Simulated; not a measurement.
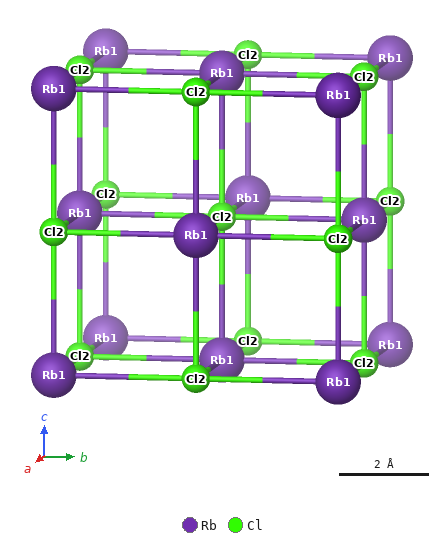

*The input geometry (ball-and-stick view of the cell 4 times as large as that of the calculation, set on its symmetry axes, seen slightly off an axis; atoms are numbered from 1 in the order of the input). An atom can appear more than once, as a periodic image.*

Near neighbours in the periodic cell (some may lie outside the picture): Rb has 6 Cl at 3.25 Å; Cl has 6 Rb at 3.25 Å.

Run report: RbCl, phonon calculation (part 1 of 2)

- system: RbCl (Fm-3m, 2 atoms in the cell)
- method: DFT, PBEsol, plane waves, PAW, no spin polarisation

The structure derives from an entry of the Crystallography Open Database. Figures and captions count atoms from 1; the log counts them from 0 in places.

Input:
```yaml
crystal:
  lattice:
    - [0.0, 3.25202618355, 3.25202618355]
    - [3.25202618355, 0.0, 3.25202618355]
    - [3.25202618355, 3.25202618355, 0.0]
  atoms:
    - { symbol: Rb, position: [0.0, 0.0, 0.0] }
    - { symbol: Cl, position: [0.5, 0.5, 0.5] }
kpoints:
  mp_grid: { grid: [6, 6, 6] }
scf:
  occupations: { method: fixed }
  mixing: { algorithm: msr1, beta: 0.9 }
hamiltonian:
  xc: pbesol
  pseudopotentials: { kind: paw }
phonons:
  qmesh: [2, 2, 2]
  qpath:
    path:
      - [0.0, 0.0, 0.0]
      - [0.5, 0.0, 0.5]
      - [0.625, 0.25, 0.625]
      - [0.375, 0.375, 0.75]
      - [0.0, 0.0, 0.0]
      - [0.5, 0.5, 0.5]
      - [0.5, 0.25, 0.75]
      - [0.5, 0.0, 0.5]
    npoints: 6
  temperatures: { t_min: 0, t_max: 1000, t_step: 100 }
basis:
  ecutwfc: "800 eV"
```

Hardware: 1 thread of Arm Neoverse V2, 24 GiB of memory available, shared host.

Launch command:
```bash
dft run input.yaml --threads 1 --pin off --max-ram 3072MiB --backend cpu --events-out ev --progress --plain --runs-dir out
```

The program's output:
```
Engine: dft, aarch64-unknown-linux-gnu
Pseudopotentials: kind: paw
Pseudopotential: Rb, paw, valence charge 9, recommended cutoff 420 eV (normal), Rb.paw
Pseudopotential: Cl, paw, valence charge 7, recommended cutoff 420 eV (normal), Cl.paw
Functional definition: PBEsol
  exchange = pbesol_x
  correlation = pbesol_c
Crystal: 4 atoms, lattice volume = 137.569 Å³
Basis set: ecut = 800 eV, 7017 PW (Γ), FFT grids on a1, a2, −a1+a2+a3, exchange–correlation on 90×90×120 points (8 copies of the dense FFT grid, shifted against one another)
Bands: 20, of which v1, the nominal top of the filled ones, is band 16 counted from 1 (15 counted from 0)
Symmetry: 32 space group operations
k-points: 20 of 108
Non-local potential: Rb, projectors of the file, l = 0: 3, l = 1: 2, l = 2: 2
Non-local potential: Cl, projectors of the file, l = 0: 2, l = 1: 2, l = 2: 2
PAW form: soft (Blöchl's): semilocal exchange-correlation on the pseudo side does not see the compensation charge
PAW frozen core: Rb, regenerated for the run's functional, and the local potential with it (the file was generated under x = pbe(κ = 0.804, μ = 0.2195149727645171), c = pbe(β = 0.06672455060314922))
PAW frozen core: Cl, regenerated for the run's functional, and the local potential with it (the file was generated under x = pbe(κ = 0.804, μ = 0.2195149727645171), c = pbe(β = 0.06672455060314922))
PAW one-centre angular grid: Rb, 110 points (default); XC on 64 Gauss nodes
PAW one-centre angular grid: Cl, 110 points (default); XC on 64 Gauss nodes
Initial density: handed on by an earlier stage of this run
Initial wavefunctions: those handed on with the density
Functional: x = pbesol(κ = 0.804, μ = 0.12345679012345678), c = pbesol(β = 0.046)
SCF iter   1: F=—  HF=-8563.362526 eV  |F-HF|=—  |Δ(HF+E_count)|=         —  Δρ=1.44e-7  dr2=2.76e-11  ethr=1.95e-12  ⟨swp⟩=3.0  Hψ=1437  notcnv=0
preconditioner: auto → Resta (q_TF=auto, 2.140 Å⁻¹)  ε∞=2.8  [insulator: Δε(μ)=4.951 eV  Ē_g=12.601 eV  n_scr=20 (ndim 8)  ℏωp=16.8 eV  f_vac=0.082  ε∞_Penn≈2.8]
SCF iter   2: F=-8563.362526 eV  HF=-8563.362526 eV  |F-HF|=5.46e-12  |Δ(HF+E_count)|=  5.46e-12  Δρ=5.48e-8  dr2=5.69e-12  ethr=1.00e-12  ⟨swp⟩=5.0  Hψ=1409  notcnv=0
SCF 1 converged in 2 iterations: F = -8563.362526 eV  dr2 = 5.69e-12
  greatest PAW one-centre occupation: 0.973 electrons in one spin orbital (limit 2), on the Rb atom at site 2 (counted from 0), in its partial waves of l = 0
Crystal: 2 atoms, lattice volume = 68.785 Å³
Basis set: ecut = 800 eV, 3527 PW (Γ), exchange–correlation on 90×90×90 points (8 copies of the dense FFT grid, shifted against one another)
Bands: 12, of which v1, the nominal top of the filled ones, is band 8 counted from 1 (7 counted from 0)
Symmetry: 48 space group operations
k-points: 30 of 216 (irreducible under 8 space group operations, time reversal used)
Initial density: read from a saved state, or passed on in memory by an earlier SCF of this step, an earlier step, the calling program or the single point that the run made first
Initial wavefunctions: pseudopotential atomic-orbital guess
iter 1 solved again at ethr=1.40e-7 eV; its pass at ethr=3.10e-3 eV (dr2=2.24e-5 eV) is discarded
SCF iter   1: F=—  HF=-4281.681232 eV  |F-HF|=—  |Δ(HF+E_count)|=         —  Δρ=4.69e-7  dr2=4.07e-11  ethr=1.40e-7  ⟨swp⟩=3.6  Hψ=3217  notcnv=0  defer=59
eigensolver tolerance schedule: the retry pair's looser diagonalisation over-reported the residual by 551172.88 of it (diagonalisation noise at an unbounded share of the residual, at the tolerance the schedule requests for it); recorded, not acted on — ethr = c·dr2/N_el stays at c = 1.0e-1
preconditioner: auto → none  [insulator: Δε(μ)=4.951 eV  Ē_g=13.749 eV  n_scr=14 (ndim 8)  ℏωp=16.8 eV  f_vac=0.080  ε∞_Penn≈2.5]
SCF iter   2: F=—  HF=-4281.681263 eV  |F-HF|=—  |Δ(HF+E_count)|=   3.16e-5  Δρ=4.86e-7  dr2=7.18e-11  ethr=1.00e-12  ⟨swp⟩=8.9  Hψ=2308  notcnv=0
SCF iter   3: F=-4281.681263 eV  HF=-4281.681263 eV  |F-HF|=9.09e-13  |Δ(HF+E_count)|=  1.64e-11  Δρ=2.43e-7  dr2=7.86e-12  ethr=1.00e-12  ⟨swp⟩=1.0  Hψ=934  notcnv=0
SCF 2 converged in 3 iterations: F = -4281.681263 eV  dr2 = 7.86e-12
  greatest PAW one-centre occupation: 0.973 electrons in one spin orbital (limit 2), on the Rb atom at site 0 (counted from 0), in its partial waves of l = 0
NSCF: frozen V_eff on 2 k-points
DFPT response loops at Γ: preconditioner auto → none (the input reference at scf.mixing.eps_inf says where Resta's filter doesn't serve); β = 0.90; Broyden in place of MSR1
Symmetry: 2 space group operations
k-points: 34 of 108 (time reversal used)
iter 1 solved again at ethr=1.31e-8 eV; its pass at ethr=3.10e-3 eV (dr2=4.18e-6 eV) is discarded
SCF iter   1: F=—  HF=-8563.362574 eV  |F-HF|=—  |Δ(HF+E_count)|=         —  Δρ=6.91e-5  dr2=1.45e-5  ethr=1.31e-8  ⟨swp⟩=3.1  Hψ=3755  notcnv=0  defer=64
eigensolver tolerance schedule calibrated: the retry pair's looser diagonalisation under-reported the residual by θ = 0.71 (0.13/decade); ethr = c·dr2/N_el runs at the constant in force after the calibration composes with the one it found (an armed cap, an earlier calibration), c = 5.7e-2
SCF iter   2: F=—  HF=-8563.362568 eV  |F-HF|=—  |Δ(HF+E_count)|=   5.80e-6  Δρ=2.75e-5  dr2=1.16e-6  ethr=1.31e-8  ⟨swp⟩=2.8  Hψ=1368  notcnv=0  defer=46
SCF iter   3: F=—  HF=-8563.362521 eV  |F-HF|=—  |Δ(HF+E_count)|=   4.67e-5  Δρ=4.27e-6  dr2=4.00e-8  ethr=2.06e-9  ⟨swp⟩=2.0  Hψ=1088  notcnv=0  defer=16
SCF iter   4: F=—  HF=-8563.362521 eV  |F-HF|=—  |Δ(HF+E_count)|=   1.91e-9  Δρ=1.07e-6  dr2=3.20e-9  ethr=7.12e-11  ⟨swp⟩=2.0  Hψ=1073  notcnv=0  defer=16
SCF iter   5: F=—  HF=-8563.362521 eV  |F-HF|=—  |Δ(HF+E_count)|=  1.56e-10  Δρ=2.86e-7  dr2=1.46e-10  ethr=5.69e-12  ⟨swp⟩=2.1  Hψ=1130  notcnv=0  defer=16
SCF iter   6: F=-8563.362521 eV  HF=-8563.362521 eV  |F-HF|=9.09e-12  |Δ(HF+E_count)|=  2.60e-10  Δρ=5.83e-8  dr2=5.37e-12  ethr=1.00e-12  ⟨swp⟩=5.0  Hψ=3879  notcnv=0
SCF 3 converged in 6 iterations: F = -8563.362521 eV  dr2 = 5.37e-12
iter 1 solved again at ethr=3.69e-8 eV; its pass at ethr=3.10e-3 eV (dr2=1.18e-5 eV) is discarded
SCF iter   1: F=—  HF=-8563.362570 eV  |F-HF|=—  |Δ(HF+E_count)|=         —  Δρ=5.41e-5  dr2=3.38e-6  ethr=3.69e-8  ⟨swp⟩=2.5  Hψ=2953  notcnv=0  defer=45
SCF iter   2: F=—  HF=-8563.362522 eV  |F-HF|=—  |Δ(HF+E_count)|=   4.80e-5  Δρ=1.51e-5  dr2=4.65e-7  ethr=1.06e-8  ⟨swp⟩=2.4  Hψ=1156  notcnv=0  defer=45
SCF iter   3: F=—  HF=-8563.362522 eV  |F-HF|=—  |Δ(HF+E_count)|=   1.05e-7  Δρ=4.33e-6  dr2=2.20e-8  ethr=1.45e-9  ⟨swp⟩=2.9  Hψ=1155  notcnv=0  defer=45
SCF iter   4: F=—  HF=-8563.362522 eV  |F-HF|=—  |Δ(HF+E_count)|=   1.98e-8  Δρ=7.98e-7  dr2=1.42e-9  ethr=6.89e-11  ⟨swp⟩=2.0  Hψ=897  notcnv=0  defer=45
SCF iter   5: F=—  HF=-8563.362522 eV  |F-HF|=—  |Δ(HF+E_count)|=  9.11e-10  Δρ=2.02e-7  dr2=8.49e-11  ethr=4.43e-12  ⟨swp⟩=2.0  Hψ=1068  notcnv=0  defer=45
SCF iter   6: F=-8563.362522 eV  HF=-8563.362522 eV  |F-HF|=9.09e-12  |Δ(HF+E_count)|=  1.18e-10  Δρ=4.07e-8  dr2=2.86e-12  ethr=1.00e-12  ⟨swp⟩=6.1  Hψ=3472  notcnv=0
SCF 4 converged in 6 iterations: F = -8563.362522 eV  dr2 = 2.86e-12
Basis set: ecut = 800 eV, 7109 PW (Γ), FFT grids on a1, a2, −a2+a3, exchange–correlation on 90×90×150 points (8 copies of the dense FFT grid, shifted against one another)
Symmetry: 24 space group operations
k-points: 16 of 108
SCF iter   1: F=—  HF=-8563.362526 eV  |F-HF|=—  |Δ(HF+E_count)|=         —  Δρ=1.30e-7  dr2=2.12e-11  ethr=1.95e-12  ⟨swp⟩=3.0  Hψ=1150  notcnv=0
preconditioner: auto → Resta (q_TF=auto, 2.140 Å⁻¹)  ε∞=2.8  [insulator: Δε(μ)=4.951 eV  Ē_g=12.601 eV  n_scr=28 (ndim 8)  ℏωp=16.8 eV  f_vac=0.082  ε∞_Penn≈2.8]
SCF iter   2: F=-8563.362526 eV  HF=-8563.362526 eV  |F-HF|=0.00e0  |Δ(HF+E_count)|=  3.64e-12  Δρ=4.76e-8  dr2=4.32e-12  ethr=1.00e-12  ⟨swp⟩=4.4  Hψ=1025  notcnv=0
SCF 5 converged in 2 iterations: F = -8563.362526 eV  dr2 = 4.32e-12
iter 1 solved again at ethr=7.55e-9 eV; its pass at ethr=3.10e-3 eV (dr2=2.42e-6 eV) is discarded
SCF iter   1: F=—  HF=-8563.362525 eV  |F-HF|=—  |Δ(HF+E_count)|=         —  Δρ=6.49e-5  dr2=9.96e-6  ethr=7.55e-9  ⟨swp⟩=4.0  Hψ=3882  notcnv=0  defer=67
eigensolver tolerance schedule calibrated: the retry pair's looser diagonalisation under-reported the residual by θ = 0.76 (0.13/decade); ethr = c·dr2/N_el runs at the constant in force after the calibration composes with the one it found (an armed cap, an earlier calibration), c = 5.5e-2
SCF iter   2: F=—  HF=-8563.362521 eV  |F-HF|=—  |Δ(HF+E_count)|=   3.76e-6  Δρ=2.04e-5  dr2=3.94e-7  ethr=7.55e-9  ⟨swp⟩=2.0  Hψ=1233  notcnv=0  defer=64
SCF iter   3: F=—  HF=-8563.362521 eV  |F-HF|=—  |Δ(HF+E_count)|=   9.13e-8  Δρ=3.22e-6  dr2=2.43e-8  ethr=6.77e-10  ⟨swp⟩=2.0  Hψ=1223  notcnv=0  defer=65
SCF iter   4: F=—  HF=-8563.362521 eV  |F-HF|=—  |Δ(HF+E_count)|=   1.95e-9  Δρ=7.25e-7  dr2=1.57e-9  ethr=4.16e-11  ⟨swp⟩=2.0  Hψ=1053  notcnv=0  defer=65
SCF iter   5: F=—  HF=-8563.362521 eV  |F-HF|=—  |Δ(HF+E_count)|=  4.78e-10  Δρ=2.20e-7  dr2=8.28e-11  ethr=2.70e-12  ⟨swp⟩=2.1  Hψ=1156  notcnv=0  defer=65
SCF iter   6: F=-8563.362521 eV  HF=-8563.362521 eV  |F-HF|=7.28e-12  |Δ(HF+E_count)|=  7.09e-11  Δρ=4.14e-8  dr2=2.64e-12  ethr=1.00e-12  ⟨swp⟩=6.7  Hψ=3477  notcnv=0
SCF 6 converged in 6 iterations: F = -8563.362521 eV  dr2 = 2.64e-12
iter 1 solved again at ethr=3.22e-8 eV; its pass at ethr=3.10e-3 eV (dr2=1.03e-5 eV) is discarded
SCF iter   1: F=—  HF=-8563.362482 eV  |F-HF|=—  |Δ(HF+E_count)|=         —  Δρ=5.13e-5  dr2=2.57e-6  ethr=3.22e-8  ⟨swp⟩=2.8  Hψ=3017  notcnv=0  defer=37
SCF iter   2: F=—  HF=-8563.362522 eV  |F-HF|=—  |Δ(HF+E_count)|=   3.94e-5  Δρ=1.29e-5  dr2=2.69e-7  ethr=8.02e-9  ⟨swp⟩=2.0  Hψ=1156  notcnv=0  defer=35
SCF iter   3: F=—  HF=-8563.362522 eV  |F-HF|=—  |Δ(HF+E_count)|=   3.68e-8  Δρ=3.85e-6  dr2=1.96e-8  ethr=8.42e-10  ⟨swp⟩=2.0  Hψ=884  notcnv=0  defer=35
SCF iter   4: F=—  HF=-8563.362522 eV  |F-HF|=—  |Δ(HF+E_count)|=   1.79e-8  Δρ=5.00e-7  dr2=5.46e-10  ethr=6.13e-11  ⟨swp⟩=2.4  Hψ=1176  notcnv=0  defer=35
SCF iter   5: F=—  HF=-8563.362522 eV  |F-HF|=—  |Δ(HF+E_count)|=  9.53e-10  Δρ=6.26e-8  dr2=8.57e-12  ethr=1.71e-12  ⟨swp⟩=2.1  Hψ=1121  notcnv=0  defer=35
SCF iter   6: F=-8563.362522 eV  HF=-8563.362522 eV  |F-HF|=0.00e0  |Δ(HF+E_count)|=  3.27e-11  Δρ=1.29e-8  dr2=2.70e-13  ethr=1.00e-12  ⟨swp⟩=6.0  Hψ=3191  notcnv=0
SCF 7 converged in 6 iterations: F = -8563.362522 eV  dr2 = 2.70e-13
Symmetry: 6 space group operations
k-points: 16 of 108 (time reversal used)
iter 1 solved again at ethr=4.70e-8 eV; its pass at ethr=3.10e-3 eV (dr2=1.50e-5 eV) is discarded
```

The run behind this needed 84 s of wall time on one thread of Arm Neoverse V2. The machine was shared, so the time is rough. The program was a development build.
